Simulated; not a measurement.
## Single-point calculation of WSe$_{2}$ (part 2 of 2)

WSe$_{2}$ (6 atoms in the cell); DFT PBEsol+U+J, scalar-relativistic, plane waves, PAW, U = 4 eV, J = 0.5 eV on W atom 1 d; U = 4 eV, J = 0.5 eV on W atom 2 d, spin-polarised; cutoff 420 eV, 7×7×2 k-mesh, Gaussian smearing of 0.05 eV, collinear spins. The structure derives from an entry of the Crystallography Open Database. It belongs to a series of runs on one base structure; here: natural orbitals of the symmetric run, filled by rank.

Output, continued:
```
--- Specified on-site occupations, and those of the state reported ---
  electrons in the specified blocks: 4.2000 specified, 10.0883 found
  site 1 (l=d) ↑: largest change of an orbital's occupation 0.5541; electrons 0.1000 specified, 2.5221 found; spectral distance 1.0873
  site 0 (l=d) ↓: largest change of an orbital's occupation 0.5541; electrons 0.1000 specified, 2.5221 found; spectral distance 1.0873
  site 1 (l=d) ↓: largest change of an orbital's occupation 0.4939; electrons 2.0000 specified, 2.5221 found; spectral distance 0.9981
  site 0 (l=d) ↑: largest change of an orbital's occupation 0.4939; electrons 2.0000 specified, 2.5221 found; spectral distance 0.9981
--- Forces (eV/Å), atoms counted from 1 ---
  atom   1  W      0.00000000    -0.00000059     0.00000000
  atom   2  W      0.00000000     0.00000059     0.00000000
  atom   3  Se     0.00000000    -0.00000084     0.13201070
  atom   4  Se    -0.00000000     0.00000084     0.13201068
  atom   5  Se     0.00000000    -0.00000084    -0.13201070
  atom   6  Se    -0.00000000     0.00000084    -0.13201068
  max |Σ_I F_I| component: 2.85e-10 eV/Å
--- Stress (GPa, compression-positive) ---
       -1.457409       0.000000       0.000000
        0.000000      -1.457413       0.000000
        0.000000       0.000000      -0.595091
  P = ⅓ Tr σ = -1.1700 GPa (-11.700 kbar)
--- Band table (eV; the first three rows and the last of 64) ---
  k-point 0 ↑: bands = ["-61.4205", "-61.4204", "-35.0475", "-35.0475", "-35.0474", "-35.0474", "-35.0469", "-35.0469", "-35.0468", "-35.0468", "-35.0182", "-35.0182", "-35.0179", "-35.0179", "-35.0170", "-35.0170", "-35.0167", "-35.0167", "-35.0061", "-35.0058", "-35.0038", "-35.0036", "-25.6887", "-25.6887", "-25.5760", "-25.5760", "-25.5760", "-25.5760", "-2.4743", "-2.2211", "-1.2906", "-0.8659", "5.6014", "6.6863", "9.1688", "10.0912", "10.0912", "10.1078", "10.1078", "11.3416", "11.3416", "11.3988", "11.3988", "11.5078", "11.7700", "12.6553", "15.5079", "15.5079", "15.5349", "15.5349", "15.5556", "15.5556", "15.7464", "15.7464", "17.2148", "17.9128", "20.4070", "20.8580"]
  k-point 1 ↑: bands = ["-61.4205", "-61.4205", "-35.0475", "-35.0475", "-35.0475", "-35.0475", "-35.0469", "-35.0469", "-35.0468", "-35.0468", "-35.0181", "-35.0181", "-35.0181", "-35.0181", "-35.0169", "-35.0169", "-35.0168", "-35.0168", "-35.0060", "-35.0059", "-35.0037", "-35.0037", "-25.6887", "-25.6887", "-25.5760", "-25.5760", "-25.5760", "-25.5760", "-2.3662", "-2.3662", "-1.0624", "-1.0624", "6.0573", "6.0573", "10.0993", "10.0993", "10.0994", "10.0994", "10.1657", "10.1657", "11.3702", "11.3702", "11.3702", "11.3702", "12.4624", "12.4624", "15.5045", "15.5045", "15.5045", "15.5045", "15.6674", "15.6674", "15.6674", "15.6674", "17.5948", "17.5948", "20.6027", "20.6027"]
  k-point 2 ↑: bands = ["-61.4184", "-61.4183", "-35.0473", "-35.0473", "-35.0470", "-35.0470", "-35.0466", "-35.0466", "-35.0461", "-35.0460", "-35.0184", "-35.0184", "-35.0181", "-35.0181", "-35.0175", "-35.0172", "-35.0171", "-35.0168", "-35.0057", "-35.0054", "-35.0034", "-35.0031", "-25.6794", "-25.6794", "-25.6212", "-25.6211", "-25.5865", "-25.5864", "-2.1701", "-1.9200", "-1.1169", "-0.7236", "5.9939", "7.0733", "8.9114", "9.2428", "9.2940", "10.2692", "10.3753", "10.4122", "10.8631", "10.9370", "11.1145", "11.5466", "11.8865", "12.1679", "14.6084", "15.0874", "15.1431", "15.1478", "15.3604", "15.4151", "15.9207", "16.0847", "18.5556", "19.1736", "21.0985", "21.5882"]
  k-point 31 ↓: bands = ["-61.4110", "-61.4110", "-35.0471", "-35.0471", "-35.0464", "-35.0464", "-35.0439", "-35.0439", "-35.0436", "-35.0436", "-35.0193", "-35.0193", "-35.0190", "-35.0190", "-35.0183", "-35.0183", "-35.0174", "-35.0174", "-35.0041", "-35.0041", "-35.0017", "-35.0017", "-25.7636", "-25.7636", "-25.6454", "-25.6454", "-25.6434", "-25.6434", "-0.6986", "-0.6986", "-0.2095", "-0.2095", "6.8884", "6.8884", "7.7160", "7.7160", "8.2506", "8.2506", "9.3108", "9.3108", "10.0730", "10.0730", "10.7310", "10.7310", "11.7211", "11.7211", "14.3229", "14.3229", "15.0438", "15.0438", "15.8006", "15.8007", "16.9649", "16.9649", "18.7383", "18.7383", "20.5478", "20.5479"]
Occupation matrices written to [file]
--- Löwdin populations: 6 sites ---
  site symbol       q [e]    m [muB]
     0      W     13.6304    -0.0000
     1      W     13.6304     0.0000
     2     Se     16.0829    -0.0000
     3     Se     16.0829     0.0000
     4     Se     16.0829    -0.0000
     5     Se     16.0829     0.0000
  spilling = 0.004432 (of n_electrons = 92.000000)
--- Occupation matrices: 2 shells (run DFT+U table (all-electron-ortho-atomic); ε = 1.15e-3) ---
  W0 d_5D: site group D3h (-6m2)
  W0 d_5D up     Tr n = 2.5221  λ = 0.460 0.460 0.514 0.514 0.574  [2× xz 0.50 E''(1.00) | 2× x2-y2 0.50 E'(1.00) | z2 1.00 A1'(1.00)]
  W0 d_5D dn     Tr n = 2.5221  λ = 0.460 0.460 0.514 0.514 0.574  [2× xz 0.50 E''(1.00) | 2× x2-y2 0.50 E'(1.00) | z2 1.00 A1'(1.00)]
  specified occupation → W0 d_5D up: matrix, ‖Δ‖_F = 0.9981, Tr Δ = -0.5221, displaced = 1.1131, d_λ = 0.9981; orbital distance = 0.7071
  specified occupation → W0 d_5D dn: matrix, ‖Δ‖_F = 1.0873, Tr Δ = -2.4221, displaced = 1.2110, d_λ = 1.0873; orbital distance = 0.0000
  W1 d_5D: site group D3h (-6m2)
  W1 d_5D up     Tr n = 2.5221  λ = 0.460 0.460 0.514 0.514 0.574  [2× xz 0.50 E''(1.00) | 2× x2-y2 0.50 E'(1.00) | z2 1.00 A1'(1.00)]
  W1 d_5D dn     Tr n = 2.5221  λ = 0.460 0.460 0.514 0.514 0.574  [2× xz 0.50 E''(1.00) | 2× x2-y2 0.50 E'(1.00) | z2 1.00 A1'(1.00)]
  specified occupation → W1 d_5D up: matrix, ‖Δ‖_F = 1.0873, Tr Δ = -2.4221, displaced = 1.2110, d_λ = 1.0873; orbital distance = 0.0000
  specified occupation → W1 d_5D dn: matrix, ‖Δ‖_F = 0.9981, Tr Δ = -0.5221, displaced = 1.1131, d_λ = 0.9981; orbital distance = 0.7071
  Tr n, λ and their labels are of the run-group-symmetrised matrices; stabiliser: 48 of 48 elements of G0×{1,Θ} (closed), max defect 1.9e-5 at τ = 2.4e-4
```

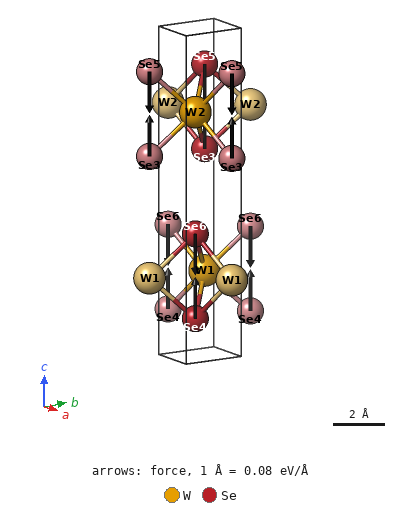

Forces on the atoms as black arrows (ball-and-stick view of the cell of the calculation, seen slightly off an axis; neighbours outside the cell are drawn fainter; atoms are numbered from 1 in the order of the input). The largest act on all 4 Se atoms (0.13 eV/Å). The geometry is not a stationary point of this energy.

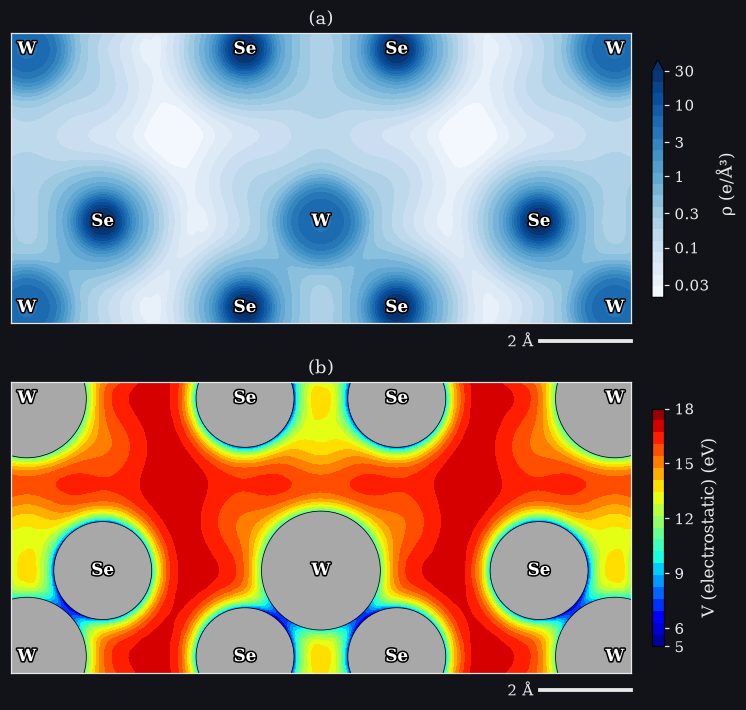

(a) valence pseudo-density; (b) electrostatic potential energy of an electron on the (110) plane of the conventional cell. Grey discs, where drawn, cover atomic cores. The plane passes through W and Se nuclei. W–Se (2.53 Å): ρ is about 0.55 e/Å³ halfway. Away from the nuclei the density in this plane falls to 0.02 e/Å³ at its lowest. Outside the cores the potential energy rises away from the atoms and is highest about 2.4 Å from the nearest atoms; outside the discs it spans about 11 eV, and its zero is arbitrary. The fields are those of the smooth PAW valence density.

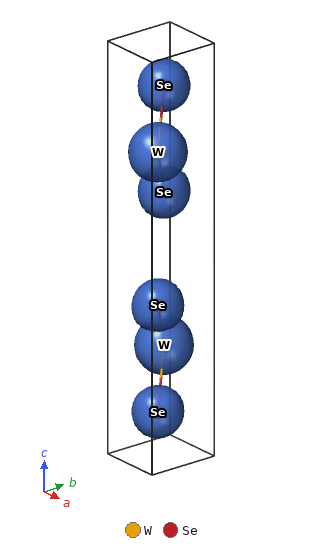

Isosurface of the valence charge density (pseudo) at 1 e/Å³ (blue), seen slightly off an axis. Sticks mark near contacts. The outline is the cell set on symmetry axes. At this value the density breaks into separate islands; it holds about 70 % of the electrons treated as valence (semicore included). It is pinched off along the W–Se (2.53 Å) contacts. On the grid the lowest density along these lines, outside the cores, is 0.55 e/Å³ (W–Se, 2.53 Å).

This output came from the following input.

Input:
```yaml
crystal:
  lattice:
    - [3.28999882, 0.0, 0.0]
    - [-1.64499941, 2.84922255, 0.0]
    - [0.0, 0.0, 12.97000144]
  atoms:
    - { symbol: W, position: [0.3333333333, 0.6666666667, 0.25], spin: 2.0 }
    - { symbol: W, position: [0.6666666667, 0.3333333333, 0.75], spin: -2.0 }
    - { symbol: Se, position: [0.3333333333, 0.6666666667, 0.621] }
    - { symbol: Se, position: [0.6666666667, 0.3333333333, 0.121] }
    - { symbol: Se, position: [0.3333333333, 0.6666666667, 0.879] }
    - { symbol: Se, position: [0.6666666667, 0.3333333333, 0.379] }
basis:
  ecutwfc: 420
  ecutrho_ratio: 4
kpoints:
  mp_grid: { grid: [7, 7, 2] }
hamiltonian:
  xc: pbesol
  hubbard:
    sites:
      - { site: 0, l: d, u: 4.0, j: 0.5, starting_ns: [{ spin: up, occupation_matrix: s0up }, { spin: down, occupation_matrix: s0down }] }
      - { site: 1, l: d, u: 4.0, j: 0.5, starting_ns: [{ spin: up, occupation_matrix: s1up }, { spin: down, occupation_matrix: s1down }] }
    occupation_matrices:
      s0up:
        matrix:
          - [0.97, 0.0, 0.0, 0.0, 0.0]
          - [0.0, 0.02, 0.0, 0.0, 0.0]
          - [0.0, 0.0, 0.02, 0.0, 0.0]
          - [0.0, 0.0, 0.0, 0.02, 0.0]
          - [0.0, 0.0, 0.0, 0.0, 0.97]
      s0down:
        matrix:
          - [0.02, 0.0, 0.0, 0.0, 0.0]
          - [0.0, 0.02, 0.0, 0.0, 0.0]
          - [0.0, 0.0, 0.02, 0.0, 0.0]
          - [0.0, 0.0, 0.0, 0.02, 0.0]
          - [0.0, 0.0, 0.0, 0.0, 0.02]
      s1up:
        matrix:
          - [0.02, 0.0, 0.0, 0.0, 0.0]
          - [0.0, 0.02, 0.0, 0.0, 0.0]
          - [0.0, 0.0, 0.02, 0.0, 0.0]
          - [0.0, 0.0, 0.0, 0.02, 0.0]
          - [0.0, 0.0, 0.0, 0.0, 0.02]
      s1down:
        matrix:
          - [0.97, 0.0, 0.0, 0.0, 0.0]
          - [0.0, 0.02, 0.0, 0.0, 0.0]
          - [0.0, 0.0, 0.02, 0.0, 0.0]
          - [0.0, 0.0, 0.0, 0.02, 0.0]
          - [0.0, 0.0, 0.0, 0.0, 0.97]
    ns_hold: { iters: 10 }
scf:
  occupations: { method: gaussian, width: 0.05 }
  lower_state_search: "off"
  max_iter: 150
output:
  forces: true
  stress: true
  eigenvalues: true
  populations: true
  hubbard: { sites: [{ site: 0, l: d }, { site: 1, l: d }] }
  write_density: true
  write_potential: true
  elf: true
  volumetric_format: npy
magnetization:
  spin_polarized: true
```

Run as:
```bash
dft run input.yaml --threads 4 --pin off --max-ram 6144MiB --backend cpu --events-out ev --progress --plain --runs-dir out
```

Key numbers:

```tsv
quantity	value
outcome	converged
space group (tolerance 0.01 Å)	P6₃/mmc (194)
electrons treated	92
free energy	−42204.8231 eV
Fermi energy	13.246 eV
gap on the k-point mesh	1.18 eV
net moment of the cell	0.00 μB
integrated absolute moment	0.00 μB
pressure	−1.17 GPa
largest force (length of the vector)	0.132 eV/Å
hardware	4 threads of Arm Neoverse V1, 24 GiB of memory available, shared host
wall time	43 s (CPU time 2.8 min)
peak memory	0.74 GiB
```

Notes:

The program warns: starting moments were lost or changed; the typed occupations were not kept; the occupation matrices lower the symmetry. Spin–orbit coupling is left out, which matters for W.
